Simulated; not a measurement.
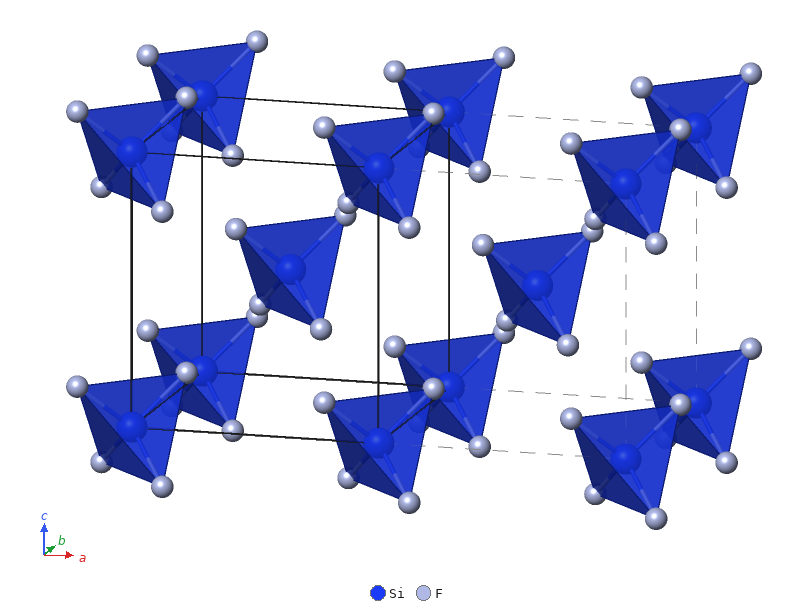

An orthographic polyhedral view of the structure, slightly off an axis. Shown are 2×1×1 repeats of the conventional unit cell, one of them outlined in solid lines. Some neighbours outside the box are added. Cell: a = 5.410 Å, b = 5.410 Å, c = 5.951 Å, α = 90.00°, β = 90.00°, γ = 90.00°.

What can be read from this drawing?

The stoichiometry is SiF4. The atoms follow space group I-42m (No. 121); the Bravais lattice is body-centred tetragonal. One cell contains 2 Si, 8 F, 10 atoms in all. The polyhedra are SiF4 tetrahedra; they share no atoms with one another. Si bonds to four F in a tetrahedral arrangement at about 1.7 Å. F is linked to one Si at about 1.7 Å. The bonds build separate SiF4 groups.

The cell started as a structure as deposited in the Crystallography Open Database. The cell was then strained or its atoms displaced on purpose. It went into a calculation with the program.

At this level of theory the cell isn't at rest (stretched, at -12 GPa and force components up to 2.0 eV/Å), so its distances can differ from those at equilibrium, the more so the softer the solid.

Cost: the PBEsol single point behind this (5 atoms in its input) needed 9.5 s (wall time) on one thread (processor not recorded). The program was a development build.
